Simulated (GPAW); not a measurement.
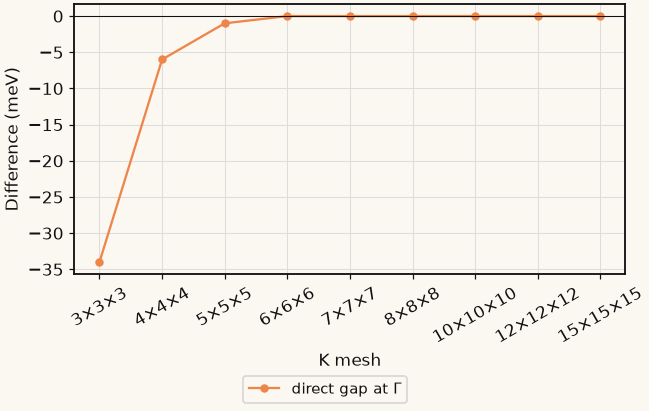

Gaps of rocksalt MgO, space group Fm-3m (No. 225), 2 atoms in the primitive cell (cubic a = 4.194 Å) as the k mesh is raised, all else fixed. The plot shows differences from the last run. The cell is at 12 GPa in RPBE. Method: RPBE, the program's PAW data sets (release 1.2.1) made for this functional, no spin polarisation, no spin-orbit coupling, 800 eV cutoff, Fermi-Dirac smearing of 0.05 eV (GPAW 26.7.0).

**How well are these gaps converged with the k mesh?**

The direct gap at Γ starts −34 meV from the last run and stays within 10 meV of it from 4×4×4 on.

```csv
k mesh,direct gap at Γ (eV)
3×3×3,4.970
4×4×4,4.998
5×5×5,5.003
6×6×6,5.004
7×7×7,5.004
8×8×8,5.004
10×10×10,5.004
12×12×12,5.004
15×15×15,5.004
```

LDA, GGA and most meta-GGA functionals understate gaps. The cell is a database's computed one.

Timing: 9 timed runs behind this needed 2.5 to 23 s of wall time each (median 5.5 s), on one thread of Arm Neoverse V2. The hosts were shared with other jobs.
